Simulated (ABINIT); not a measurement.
## Run report: SiC, geometry relaxation (part 4 of 4)

Continued. System: SiC (P6₃mc, 4 atoms in the cell). Method: Kohn-Sham DFT of a periodic cell, LDA, PseudoDojo NC SR LDA v0.4.1 standard, no spin polarisation (ABINIT 10.8.3); cutoff 1006.82 eV, 8×8×4 k-mesh, fermi-dirac of 0.05 eV. The structure derives from an entry of the Crystallography Open Database.

Geometry of the input (Å; fractional positions):
```
3.0760  0.0000  0.0000
-1.5380  2.6639  0.0000
0.0000  0.0000  5.0480
Si 0.6667  0.3333  0.5000
Si 0.3333  0.6667  0.0000
C  0.6667  0.3333  0.8850
C  0.3333  0.6667  0.3850
```

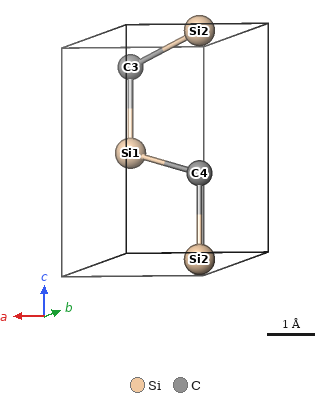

Figure 1. The geometry at step 4 of the log (ball-and-stick view of the cell of the calculation, seen at an oblique angle; atoms are numbered from 1 in the order of the input).

### What the program printed, continued
```
--- !ResultsGS
iteration_state: {dtset: 1, itime: 8, icycle: 1, }
comment   : Summary of ground state results
lattice_vectors:
- [  5.7714595,   0.0000000,   0.0000000, ]
- [ -2.8857297,   4.9982305,   0.0000000, ]
- [  0.0000000,   0.0000000,   9.4710838, ]
lattice_lengths: [   5.77146,    5.77146,    9.47108, ]
lattice_angles: [ 90.000,  90.000, 120.000, ] # degrees, (23, 13, 12)
lattice_volume:   2.7321316E+02
convergence: {deltae:  3.197E-14, res2:  5.324E-13, residm:  2.113E-07, diffor: null, }
etotal    :  -2.06329570E+01
entropy   :   0.00000000E+00
fermie    :   3.18160768E-01
cartesian_stress_tensor: # hartree/bohr^3
- [ -6.13696557E-07,   0.00000000E+00,   0.00000000E+00, ]
- [  0.00000000E+00,  -6.13696726E-07,   0.00000000E+00, ]
- [  0.00000000E+00,   0.00000000E+00,  -1.09903172E-06, ]
pressure_GPa:   2.2815E-02
xred      :
- [  6.6667E-01,   3.3333E-01,   5.0458E-01, Si]
- [  3.3333E-01,   6.6667E-01,   4.5783E-03, Si]
- [  6.6667E-01,   3.3333E-01,   8.8042E-01,  C]
- [  3.3333E-01,   6.6667E-01,   3.8042E-01,  C]
cartesian_forces: # hartree/bohr
- [ -0.00000000E+00,  -0.00000000E+00,   7.95330407E-06, ]
- [ -0.00000000E+00,  -0.00000000E+00,   7.95330407E-06, ]
- [ -0.00000000E+00,  -0.00000000E+00,  -7.95330407E-06, ]
- [ -0.00000000E+00,  -0.00000000E+00,  -7.95330407E-06, ]
force_length_stats: {min:   7.95330407E-06, max:   7.95330407E-06, mean:   7.95330407E-06, }
...

 Integrated electronic density in atomic spheres:
 ------------------------------------------------
 Atom  Sphere_radius  Integrated_density
    1        2.00000          1.98498067
    2        2.00000          1.98498067
    3        2.00000          4.26536251
    4        2.00000          4.26536251

---OUTPUT-----------------------------------------------------------------------

 Cartesian coordinates (xcart) [bohr]
  2.88572972547421E+00  1.66607683384098E+00  4.77890304461169E+00
 -3.27785844938797E-17  3.33215366768196E+00  4.33611549536278E-02
  2.88572972547421E+00  1.66607683384098E+00  8.33854798974114E+00
 -3.27785844938797E-17  3.33215366768196E+00  3.60300610008308E+00
 Reduced coordinates (xred)
  6.66666666666667E-01  3.33333333333333E-01  5.04578267489126E-01
  3.33333333333333E-01  6.66666666666667E-01  4.57826748912559E-03
  6.66666666666667E-01  3.33333333333333E-01  8.80421732510875E-01
  3.33333333333333E-01  6.66666666666667E-01  3.80421732510874E-01
 Cartesian forces (fcart) [Ha/bohr]; max,rms= 7.95330E-06 4.59184E-06 (free atoms)
 -0.00000000000000E+00 -0.00000000000000E+00  7.95330406965745E-06
 -0.00000000000000E+00 -0.00000000000000E+00  7.95330406965745E-06
 -0.00000000000000E+00 -0.00000000000000E+00 -7.95330406965745E-06
 -0.00000000000000E+00 -0.00000000000000E+00 -7.95330406965745E-06
 Gradient of E wrt nuclear positions in reduced coordinates (gred)
 -0.00000000000000E+00 -0.00000000000000E+00 -7.53264091661016E-05
 -0.00000000000000E+00 -0.00000000000000E+00 -7.53264091661016E-05
  0.00000000000000E+00 -0.00000000000000E+00  7.53264091661016E-05
  0.00000000000000E+00 -0.00000000000000E+00  7.53264091661016E-05
 Scale of Primitive Cell (acell) [bohr]
  5.77145945094843E+00  5.77145945102621E+00  9.47108377931612E+00
 Real space primitive translations (rprimd) [bohr]
  5.77145945094843E+00  0.00000000000000E+00  0.00000000000000E+00
 -2.88572972547421E+00  4.99823050152294E+00  0.00000000000000E+00
  0.00000000000000E+00  0.00000000000000E+00  9.47108377931612E+00
 Unitary Cell Volume (ucvol) [Bohr^3]=  2.73213155661027E+02
 Angles (23,13,12)= [degrees]
  9.00000000000000E+01  9.00000000000000E+01  1.19999999999554E+02
 Lengths [Bohr]
  5.77145945094843E+00  5.77145945102621E+00  9.47108377931612E+00
 Stress tensor in cartesian coordinates (strten) [Ha/bohr^3]
 -6.13696556721159E-07  0.00000000000000E+00  0.00000000000000E+00
  0.00000000000000E+00 -6.13696726490739E-07  0.00000000000000E+00
  0.00000000000000E+00  0.00000000000000E+00 -1.09903171625469E-06
 Total energy (etotal) [Ha]= -2.06329569921786E+01

 Difference of energy with previous step (new-old):
           Absolute (Ha)=-2.53540E-08
           Relative     =-1.22881E-09

--- Iteration: ( 9/50) Internal Cycle: (1/1)
--------------------------------------------------------------------------------

---SELF-CONSISTENT-FIELD CONVERGENCE--------------------------------------------

--- !BeginCycle
iteration_state: {dtset: 1, itime: 9, icycle: 1, }
solver: {iscf: 7, nstep: 80, nline: 4, wfoptalg: 0, }
tolerances: {tolvrs: 1.00E-12, }
...

     iter   Etot(hartree)      deltaE(h)  residm     vres2
 ETOT  1  -20.632956975556    -2.063E+01 2.953E-08 1.510E-04
 ETOT  2  -20.632956991354    -1.580E-08 5.808E-08 5.808E-05
 ETOT  3  -20.632957004136    -1.278E-08 8.338E-07 3.323E-07
 ETOT  4  -20.632957004182    -4.614E-11 3.091E-08 1.766E-09
 ETOT  5  -20.632957004182    -2.522E-13 3.607E-07 1.455E-11
 ETOT  6  -20.632957004182     1.457E-13 1.580E-08 8.926E-14

 At SCF step    6       vres2   =  8.93E-14 < tolvrs=  1.00E-12 =>converged.

 Cartesian components of stress tensor (hartree/bohr^3)
  sigma(1 1)= -1.04202016E-07  sigma(3 2)=  0.00000000E+00
  sigma(2 2)= -1.04202186E-07  sigma(3 1)=  0.00000000E+00
  sigma(3 3)= -1.22901311E-07  sigma(2 1)=  0.00000000E+00

--- !ResultsGS
iteration_state: {dtset: 1, itime: 9, icycle: 1, }
comment   : Summary of ground state results
lattice_vectors:
- [  5.7715740,   0.0000000,   0.0000000, ]
- [ -2.8857870,   4.9983297,   0.0000000, ]
- [  0.0000000,   0.0000000,   9.4715231, ]
lattice_lengths: [   5.77157,    5.77157,    9.47152, ]
lattice_angles: [ 90.000,  90.000, 120.000, ] # degrees, (23, 13, 12)
lattice_volume:   2.7323667E+02
convergence: {deltae:  1.457E-13, res2:  8.926E-14, residm:  1.580E-08, diffor: null, }
etotal    :  -2.06329570E+01
entropy   :   0.00000000E+00
fermie    :   3.18122742E-01
cartesian_stress_tensor: # hartree/bohr^3
- [ -1.04202016E-07,   0.00000000E+00,   0.00000000E+00, ]
- [  0.00000000E+00,  -1.04202186E-07,   0.00000000E+00, ]
- [  0.00000000E+00,   0.00000000E+00,  -1.22901311E-07, ]
pressure_GPa:   3.2491E-03
xred      :
- [  6.6667E-01,   3.3333E-01,   5.0458E-01, Si]
- [  3.3333E-01,   6.6667E-01,   4.5794E-03, Si]
- [  6.6667E-01,   3.3333E-01,   8.8042E-01,  C]
- [  3.3333E-01,   6.6667E-01,   3.8042E-01,  C]
cartesian_forces: # hartree/bohr
- [  9.33071371E-29,   5.38709007E-29,   8.88666551E-06, ]
- [ -9.33071371E-29,  -5.38709007E-29,   8.88666551E-06, ]
- [  3.73228549E-28,   2.15483603E-28,  -8.88666551E-06, ]
- [ -3.73228549E-28,  -2.15483603E-28,  -8.88666551E-06, ]
force_length_stats: {min:   8.88666551E-06, max:   8.88666551E-06, mean:   8.88666551E-06, }
...

 Integrated electronic density in atomic spheres:
 ------------------------------------------------
 Atom  Sphere_radius  Integrated_density
    1        2.00000          1.98504070
    2        2.00000          1.98504070
    3        2.00000          4.26538594
    4        2.00000          4.26538594

---OUTPUT-----------------------------------------------------------------------

 Cartesian coordinates (xcart) [bohr]
  2.88578698873626E+00  1.66610989480073E+00  4.77913535805022E+00
  4.12341646480646E-17  3.33221978960147E+00  4.33738196261222E-02
  2.88578698873626E+00  1.66610989480073E+00  8.33892410338453E+00
  4.12341646480646E-17  3.33221978960147E+00  3.60316256496043E+00
 Reduced coordinates (xred)
  6.66666666666667E-01  3.33333333333333E-01  5.04579392276639E-01
  3.33333333333333E-01  6.66666666666667E-01  4.57939227663852E-03
  6.66666666666667E-01  3.33333333333333E-01  8.80420607723362E-01
  3.33333333333333E-01  6.66666666666667E-01  3.80420607723362E-01
 Cartesian forces (fcart) [Ha/bohr]; max,rms= 8.88667E-06 5.13072E-06 (free atoms)
  9.33071371402070E-29  5.38709007442438E-29  8.88666551454286E-06
 -9.33071371402070E-29 -5.38709007442438E-29  8.88666551454286E-06
  3.73228548560828E-28  2.15483602976975E-28 -8.88666551454286E-06
 -3.73228548560828E-28 -2.15483602976975E-28 -8.88666551454286E-06
 Gradient of E wrt nuclear positions in reduced coordinates (gred)
 -5.38529044630877E-28 -3.23137913782674E-44 -8.41702574972237E-05
  5.38529044630877E-28  3.23137913782674E-44 -8.41702574972237E-05
 -2.15411617852351E-27 -1.29255165513070E-43  8.41702574972237E-05
  2.15411617852351E-27  1.29255165513070E-43  8.41702574972237E-05
 Scale of Primitive Cell (acell) [bohr]
  5.77157397747251E+00  5.77157397755029E+00  9.47152307684819E+00
 Real space primitive translations (rprimd) [bohr]
  5.77157397747251E+00  0.00000000000000E+00  0.00000000000000E+00
 -2.88578698873626E+00  4.99832968440220E+00  0.00000000000000E+00
  0.00000000000000E+00  0.00000000000000E+00  9.47152307684819E+00
 Unitary Cell Volume (ucvol) [Bohr^3]=  2.73236671788979E+02
 Angles (23,13,12)= [degrees]
  9.00000000000000E+01  9.00000000000000E+01  1.19999999999554E+02
 Lengths [Bohr]
  5.77157397747251E+00  5.77157397755029E+00  9.47152307684819E+00
 Stress tensor in cartesian coordinates (strten) [Ha/bohr^3]
 -1.04202015912581E-07  0.00000000000000E+00  0.00000000000000E+00
  0.00000000000000E+00 -1.04202185670886E-07  0.00000000000000E+00
  0.00000000000000E+00  0.00000000000000E+00 -1.22901310729145E-07
 Total energy (etotal) [Ha]= -2.06329570041818E+01

 Difference of energy with previous step (new-old):
           Absolute (Ha)=-1.20032E-08
           Relative     =-5.81748E-10

 At Broyd/MD step   9, gradients are converged :
  max grad (force/stress) = 1.2290E-05 < tolmxf= 2.0000E-05 ha/bohr (free atoms)

================================================================================

 ----iterations are completed or convergence reached----

 Mean square residual over all n,k,spin=   62.858E-12; max=  15.799E-09
 reduced coordinates (array xred) for    4 atoms
       0.666666666667      0.333333333333      0.504579392277
       0.333333333333      0.666666666667      0.004579392277
       0.666666666667      0.333333333333      0.880420607723
       0.333333333333      0.666666666667      0.380420607723
 rms dE/dt=  4.8596E-05; max dE/dt=  8.4168E-05; dE/dt below (all hartree)
    1      -0.000000000000      0.000000000000     -0.000084172892
    2       0.000000000000      0.000000000000     -0.000084172892
    3      -0.000000000000      0.000000000000      0.000084167623
    4       0.000000000000      0.000000000000      0.000084167623

 cartesian coordinates (angstrom) at end:
    1      1.52709270892362     0.88166738659041     2.52900951758522
    2      0.00000000000000     1.76333477318082     0.02295243688039
    3      1.52709270892362     0.88166738659041     4.41276859596715
    4      0.00000000000000     1.76333477318082     1.90671151526233

 cartesian forces (hartree/bohr) at end:
    1      0.00000000000000     0.00000000000000     0.00000888666551
    2     -0.00000000000000    -0.00000000000000     0.00000888666551
    3      0.00000000000000     0.00000000000000    -0.00000888666551
    4     -0.00000000000000    -0.00000000000000    -0.00000888666551
 frms,max,avg= 5.1307187E-06 8.8866655E-06   0.000E+00  0.000E+00  2.782E-10 h/b

 cartesian forces (eV/Angstrom) at end:
    1      0.00000000000000     0.00000000000000     0.00045697071404
    2     -0.00000000000000    -0.00000000000000     0.00045697071404
    3      0.00000000000000     0.00000000000000    -0.00045697071404
    4     -0.00000000000000    -0.00000000000000    -0.00045697071404
 frms,max,avg= 2.6383216E-04 4.5697071E-04   0.000E+00  0.000E+00  1.430E-08 e/A
 length scales=  5.771573977473  5.771573977550  9.471523076848 bohr
              =  3.054185417847  3.054185417888  5.012114161410 angstroms
 Fermi (or HOMO) energy (hartree) =   0.31812   Average Vxc (hartree)=  -0.42446
 Eigenvalues (hartree) for nkpt=  30  k points:
 kpt#   1, nband= 12, wtk=  0.00391, kpt=  0.0000  0.0000  0.0000 (reduced coord)
  -0.30056   -0.16475   -0.05014    0.22604    0.22604    0.27076    0.27491    0.27491
   0.45652    0.51174    0.52088    0.52088
      occupation numbers for kpt#   1
   2.00000    2.00000    2.00000    2.00000    2.00000    2.00000    2.00000    2.00000
   0.00000    0.00000    0.00000    0.00000
 prteigrs : prtvol=0 or 1, do not print more k-points.

--- !EnergyTerms
iteration_state     : {dtset: 1, itime: 9, icycle: 1, }
comment             : Components of total free energy in Hartree
kinetic             :  1.19472694013604E+01
hartree             :  2.32872884567580E+00
xc                  : -7.59264870773214E+00
Ewald energy        : -2.10536830689222E+01
psp_core            :  1.29072801723911E+00
local_psp           : -8.14040333468617E+00
non_local_psp       :  5.87051842883494E-01
internal            : -2.06329570041817E+01
'-kT*entropy'       : -9.90787810825356E-14
total_energy        : -2.06329570041818E+01
total_energy_eV     : -5.61451362437510E+02
band_energy         :  8.30240342046418E-01
...

 rms coord change=  2.6439E-03   atom, delta coord (reduced):
     1        0.000000000000      0.000000000000      0.004579392277
     2        0.000000000000      0.000000000000      0.004579392277
     3        0.000000000000      0.000000000000     -0.004579392277
     4        0.000000000000      0.000000000000     -0.004579392277

 Cartesian components of stress tensor (hartree/bohr^3)
  sigma(1 1)= -1.04202016E-07  sigma(3 2)=  0.00000000E+00
  sigma(2 2)= -1.04202186E-07  sigma(3 1)=  0.00000000E+00
  sigma(3 3)= -1.22901311E-07  sigma(2 1)=  0.00000000E+00

-Cartesian components of stress tensor (GPa)         [Pressure=  3.2491E-03 GPa]
- sigma(1 1)= -3.06572915E-03  sigma(3 2)=  0.00000000E+00
- sigma(2 2)= -3.06573415E-03  sigma(3 1)=  0.00000000E+00
- sigma(3 3)= -3.61588140E-03  sigma(2 1)=  0.00000000E+00

== END DATASET(S) ==============================================================
================================================================================

 -outvars: echo values of variables after computation  --------
            acell      5.7715739775E+00  5.7715739776E+00  9.4715230768E+00 Bohr
           etotal     -2.0632957004E+01
            fcart      9.3307137140E-29  5.3870900744E-29  8.8866655145E-06
                      -9.3307137140E-29 -5.3870900744E-29  8.8866655145E-06
                       3.7322854856E-28  2.1548360298E-28 -8.8866655145E-06
                      -3.7322854856E-28 -2.1548360298E-28 -8.8866655145E-06
            rprim      1.0000000000E+00  0.0000000000E+00  0.0000000000E+00
                      -4.9999999999E-01  8.6602540379E-01  0.0000000000E+00
                       0.0000000000E+00  0.0000000000E+00  1.0000000000E+00
           strten     -1.0420201591E-07 -1.0420218567E-07 -1.2290131073E-07
                       0.0000000000E+00  0.0000000000E+00  0.0000000000E+00
           xangst      1.5270927089E+00  8.8166738659E-01  2.5290095176E+00
                       2.1820180228E-17  1.7633347732E+00  2.2952436880E-02
                       1.5270927089E+00  8.8166738659E-01  4.4127685960E+00
                       2.1820180228E-17  1.7633347732E+00  1.9067115153E+00
             xred      6.6666666667E-01  3.3333333333E-01  5.0457939228E-01
                       3.3333333333E-01  6.6666666667E-01  4.5793922766E-03
                       6.6666666667E-01  3.3333333333E-01  8.8042060772E-01
                       3.3333333333E-01  6.6666666667E-01  3.8042060772E-01
 Calculation completed.
```

### Trajectory as extended XYZ (Å, eV, eV/Å), 9 frames, from step=0 to step=8
```
4
Lattice="3.0760 0.0000 0.0000 -1.5380 2.6639 0.0000 0.0000 0.0000 5.0480" Properties=species:S:1:pos:R:3:forces:R:3 step=0 energy=-561.40358
Si    1.5380    0.8880    2.5240    0.0000   0.0000   0.7284
Si    0.0000    1.7759    0.0000    0.0000   0.0000   0.7284
C     1.5380    0.8880    4.4675    0.0000   0.0000  -0.7284
C     0.0000    1.7759    1.9435    0.0000   0.0000  -0.7284
4
Lattice="3.0665 0.0000 0.0000 -1.5332 2.6556 0.0000 0.0000 0.0000 5.0110" Properties=species:S:1:pos:R:3:forces:R:3 step=1 energy=-561.43450
Si    1.5332    0.8852    2.5129    0.0000   0.0000   0.4888
Si    0.0000    1.7704    0.0074    0.0000   0.0000   0.4888
C     1.5332    0.8852    4.4273    0.0000   0.0000  -0.4888
C     0.0000    1.7704    1.9218    0.0000   0.0000  -0.4888
4
Lattice="3.0622 0.0000 0.0000 -1.5311 2.6520 0.0000 0.0000 0.0000 5.0000" Properties=species:S:1:pos:R:3:forces:R:3 step=2 energy=-561.44920
Si    1.5311    0.8840    2.5249    0.0000   0.0000  -0.1251
Si    0.0000    1.7680    0.0248    0.0000   0.0000  -0.1251
C     1.5311    0.8840    4.4002    0.0000   0.0000   0.1251
C     0.0000    1.7680    1.9002    0.0000   0.0000   0.1251
4
Lattice="3.0609 0.0000 0.0000 -1.5304 2.6508 0.0000 0.0000 0.0000 5.0012" Properties=species:S:1:pos:R:3:forces:R:3 step=3 energy=-561.45039
Si    1.5304    0.8836    2.5222    0.0000   0.0000   0.0039
Si    0.0000    1.7672    0.0216    0.0000   0.0000   0.0039
C     1.5304    0.8836    4.4045    0.0000   0.0000  -0.0039
C     0.0000    1.7672    1.9039    0.0000   0.0000  -0.0039
4
Lattice="3.0593 0.0000 0.0000 -1.5296 2.6494 0.0000 0.0000 0.0000 5.0025" Properties=species:S:1:pos:R:3:forces:R:3 step=4 energy=-561.45073
Si    1.5296    0.8831    2.5227    0.0000   0.0000   0.0184
Si    0.0000    1.7663    0.0214    0.0000   0.0000   0.0184
C     1.5296    0.8831    4.4058    0.0000   0.0000  -0.0184
C     0.0000    1.7663    1.9045    0.0000   0.0000  -0.0184
4
Lattice="3.0546 0.0000 0.0000 -1.5273 2.6454 0.0000 0.0000 0.0000 5.0113" Properties=species:S:1:pos:R:3:forces:R:3 step=5 energy=-561.45134
Si    1.5273    0.8818    2.5281    0.0000   0.0000   0.0164
Si    0.0000    1.7636    0.0224    0.0000   0.0000   0.0164
C     1.5273    0.8818    4.4125    0.0000   0.0000  -0.0164
C     0.0000    1.7636    1.9069    0.0000   0.0000  -0.0164
4
Lattice="3.0541 0.0000 0.0000 -1.5270 2.6449 0.0000 0.0000 0.0000 5.0117" Properties=species:S:1:pos:R:3:forces:R:3 step=6 energy=-561.45136
Si    1.5270    0.8816    2.5288    0.0000   0.0000  -0.0010
Si    0.0000    1.7633    0.0230    0.0000   0.0000  -0.0010
C     1.5270    0.8816    4.4124    0.0000   0.0000   0.0010
C     0.0000    1.7633    1.9065    0.0000   0.0000   0.0010
4
Lattice="3.0541 0.0000 0.0000 -1.5271 2.6450 0.0000 0.0000 0.0000 5.0119" Properties=species:S:1:pos:R:3:forces:R:3 step=7 energy=-561.45136
Si    1.5271    0.8817    2.5289    0.0000   0.0000   0.0004
Si    0.0000    1.7633    0.0229    0.0000   0.0000   0.0004
C     1.5271    0.8817    4.4126    0.0000   0.0000  -0.0004
C     0.0000    1.7633    1.9066    0.0000   0.0000  -0.0004
4
Lattice="3.0542 0.0000 0.0000 -1.5271 2.6450 0.0000 0.0000 0.0000 5.0121" Properties=species:S:1:pos:R:3:forces:R:3 step=8 energy=-561.45136
Si    1.5271    0.8817    2.5290    0.0000   0.0000   0.0005
Si    0.0000    1.7633    0.0230    0.0000   0.0000   0.0005
C     1.5271    0.8817    4.4128    0.0000   0.0000  -0.0005
C     0.0000    1.7633    1.9067    0.0000   0.0000  -0.0005
```

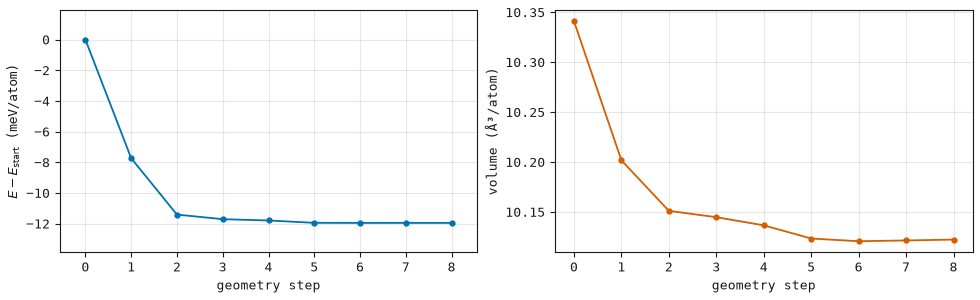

Figure 2. Progress of the relaxation, step by step (steps are counted from 0).

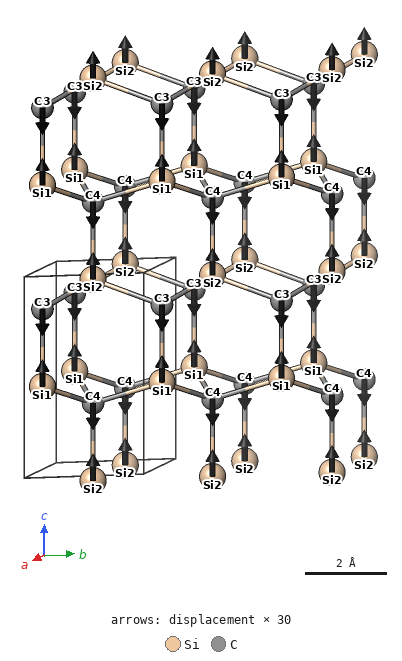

Figure 3. The starting structure with the displacements (without the part carried along by the change of the cell) as black arrows, magnified 30 times (ball-and-stick view of the cell of the calculation, repeated 2 × 3 × 2, seen slightly off an axis). Over 8 geometry steps the energy falls by 11.9 meV per atom. Largest force component: 0.73 eV/Å at the start, 0.00046 eV/Å at the end. The largest moves relative to the cell, 0.023 Å, are those of Si1, Si2, C3 and C4. Largest moves by element: Si 0.023 Å, C 0.023 Å. Cell: a = b 3.076 → 3.054 Å (−0.7 %), c 5.048 → 5.012 Å (−0.7 %). Volume −2.1 %. Among the contacts that change: Si1–C3 1.943 → 1.884 Å. The space group stays P6_3mc (No. 186). (Atoms are counted from 1 in the order of the input.)

Command: `abinit run.abi > log 2>&1`.
